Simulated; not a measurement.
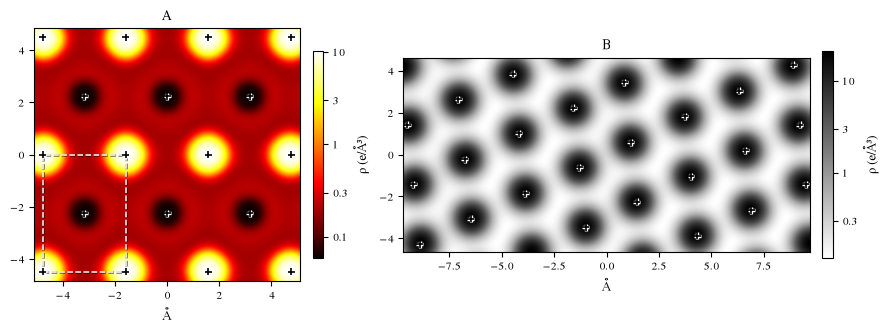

The valence pseudo-density of 2 systems, each on a plane through atoms (crosses mark nuclei in the plane).

The calculation used DFT r2SCAN, scalar-relativistic, plane waves, PAW.

System 1: Ag, the (010) plane of the conventional cell. Space group C2/m; a cell that goes back to a database of computed crystals (as listed there, or changed since), not necessarily the ambient phase; not relaxed (largest force 0.4 eV/Å); computed pressure about −2 GPa in this cell; computed without spin polarisation.

```
CELL_PARAMETERS angstrom
6.50014 -6.50014 -16.31159
3.31131 3.31131 0.00000
1.65565 -1.65565 1.65565
ATOMIC_POSITIONS crystal
Ag 0.71774 0.50000 0.14516
Ag 0.21774 0.00000 0.14516
Ag 0.78226 0.00000 0.85484
Ag 0.28226 0.50000 0.85484
Ag 0.57258 0.50000 0.71505
Ag 0.07258 0.00000 0.71505
Ag 0.64516 0.00000 0.43011
Ag 0.14516 0.50000 0.43011
Ag 0.92742 0.00000 0.28495
Ag 0.42742 0.50000 0.28495
Ag 0.50000 0.00000 0.00000
Ag 0.00000 0.50000 0.00000
Ag 0.85484 0.50000 0.56989
Ag 0.35484 0.00000 0.56989
```

System 2: TiAl, the (11̄0) plane of the conventional cell. Space group Pm-3m; a cell that goes back to a database of computed crystals (as listed there, or changed since), not necessarily the ambient phase; computed without spin polarisation.

### Match each panel to its system.

Panel A is system 2, TiAl: the plane holds Ti and Al. Ti–Al (2.75 Å): the density is about 0.2 e/Å³ at the midpoint. Panel B is system 1, Ag: the plane holds Ag. Ag–Ag (2.73 Å): ρ is about 0.27 e/Å³ halfway.

Timing: of two timed runs behind this (r2SCAN single point; inputs of 2 to 7 atoms), the shorter took 1.8 s of wall time and the longer 96 s, on 1 to 2 threads of AMD EPYC 9R45 (Zen 5) or Intel Xeon 6975P-C (Granite Rapids). Launch command of the longer: `dft run input.yaml --threads 2 --pin off --max-ram 5120MiB --backend cpu --events-out ev --progress --plain --runs-dir out`. The hosts were shared, so the times are rough. The program was a development build.
